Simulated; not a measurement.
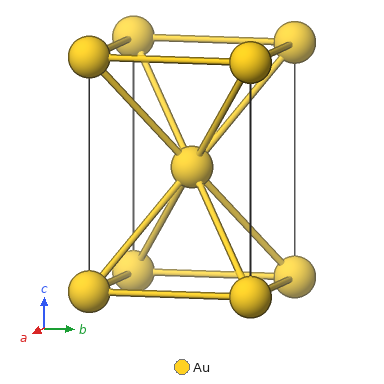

System: Au, space group Fm-3m (No. 225). The picture shows the cell.

Starting cell:
```xyz
2
Lattice="2.0789 2.0789 0.0000 -2.0789 2.0789 0.0000 0.0000 0.0000 4.1579" Properties=species:S:1:pos:R:3 pbc="T T T"
Au    0.0000    0.0000    0.0000
Au    0.0000    2.0789    2.0789
```

Calculation: energy, stress and cell of a relaxed crystal along a series of strains, atoms and what the cell freedom names relaxed within the symmetry; plane waves with PAW datasets, Γ-centred k mesh; energies extrapolated to zero smearing. Level: PBE, no spin polarisation.

wave cutoff 420 eV; k mesh 18×18×12; occupations Gaussian; smearing width 0.1 eV; strain kind biaxial in the ab plane; cell freedom length and tilt of c free.

Describe the result: the energy change against strain. The strain takes the values −3, −2, −1, 0, 1, 2, 3 %.

The energy change is 8.48 meV/atom at strain −3 % and 3.43 meV/atom at 3 %; the lowest computed point is at strain 1 % (−0.03 meV/atom). The solid is metallic at every point.

| strain (%) | energy change (meV/atom) |
| --- | --- |
| −3 | 8.48 |
| −2 | 4.05 |
| −1 | 1.23 |
| 0 | 0.00 |
| 1 | −0.03 |
| 2 | 1.17 |
| 3 | 3.43 |

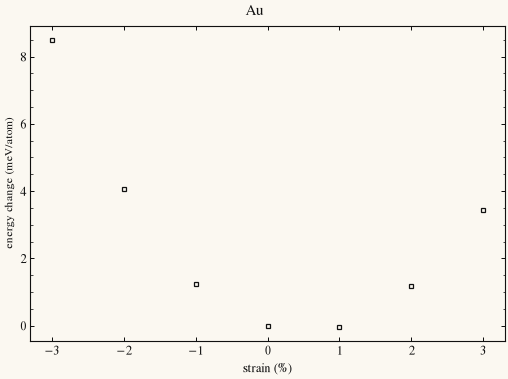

Limits of the calculation: given cell holds a small stress on this mesh.

Wall-clock times with 2 atoms in the input: PBE single point, 8.6 s; PBE cell relaxation (6 runs), 46 to 65 s each. They ran on one thread of Intel Xeon Platinum 8375C (Ice Lake). Launch command: `dft run input.yaml --threads 1 --pin off --max-ram 2560MiB --backend cpu --events-out ev --progress --plain --runs-dir out`. This isn't a like-for-like benchmark. The hosts were shared, and the program was a development build.
